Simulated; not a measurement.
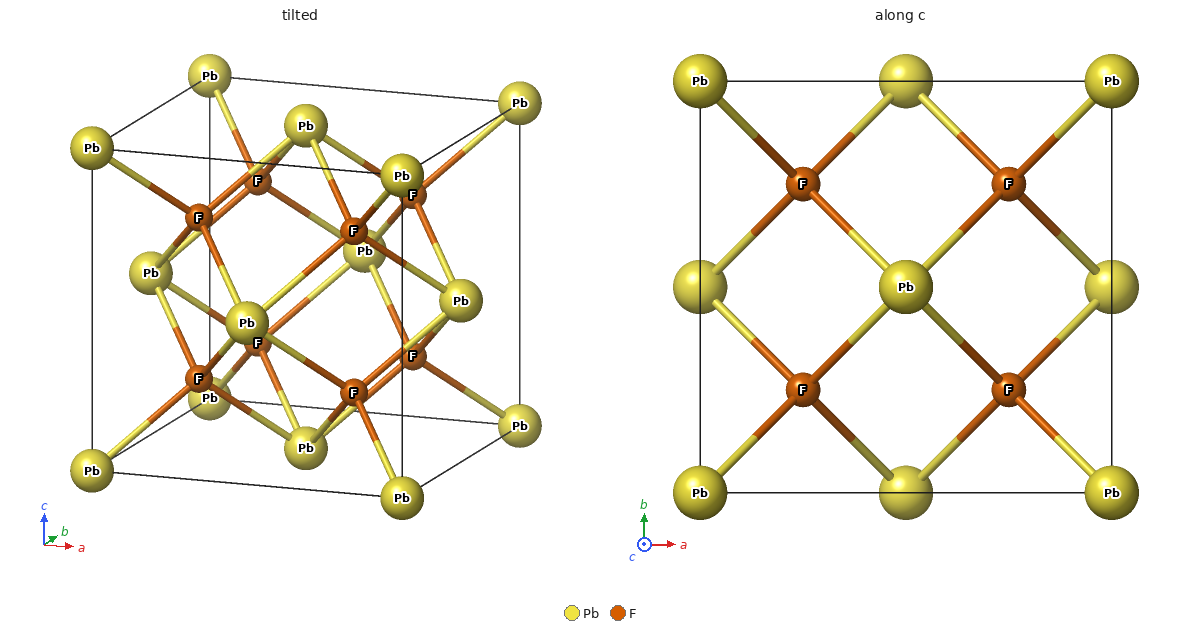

This ball-and-stick model is shown slightly off an axis and along the c axis. The parallelepiped is the conventional unit cell. Cell: a = 5.96 Å, b = 5.96 Å, c = 5.96 Å, α = 90.00°, β = 90.00°, γ = 90.00°.

Provenance: a structure as deposited in the Crystallography Open Database. Earlier steps of the study, as a rule a relaxation of our own, may have changed the cell and positions, so they can lie some per cent off the listed ones. The program was used for an electronic-structure calculation on it.

Summary of the structure:

The solid is PbF$_{2}$. The structure has Fm-3m (No. 225) symmetry and a face-centred cubic lattice. This arrangement goes by the name fluorite (CaF₂ type). Content of the cell: 4 Pb, 8 F (Z = 4). Coordination numbers (contacts within bonding distance): Pb 8 and F 4.

Calculation details: DFT r2SCAN, scalar-relativistic, plane waves, PAW; E_cut = 500 eV, k-points about 0.23 Å⁻¹ apart, Gaussian smearing of 0.02 eV, no spin polarisation.

Classify it as metallic or gapped, with the value.

An insulator at this level, with a gap of 4.94 eV, indirect.

Give the Bader charge of each element.

Pb +1.62 e; F -0.81 e.

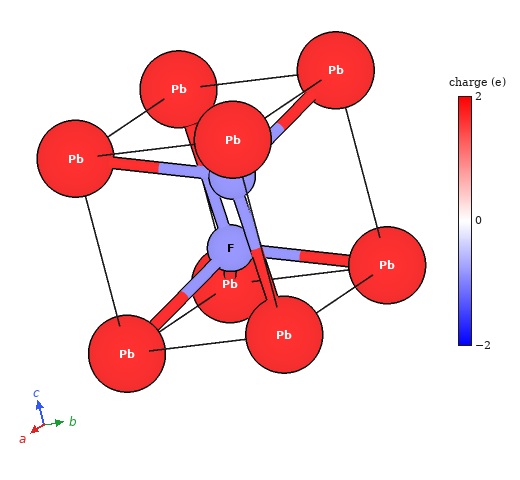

The atoms coloured by those charges. The run's cell of 3 atoms is drawn, so axes and origin can differ from the first picture.

Is this an equilibrium geometry for the method given?

No. All forces vanish to within 0.01 eV/Å. The pressure is -1.5 GPa, so the cell would contract.

Timing: the r2SCAN single point behind this (3 atoms in its input) took 27 s of wall time on one thread of Arm Neoverse V2, with a peak memory of 0.45 GiB. Command: `dft run input.yaml --threads 1 --pin off --max-ram 2560MiB --backend cpu --events-out ev --progress --plain --runs-dir out`. The host was shared, so the time is rough. The program was a development build.
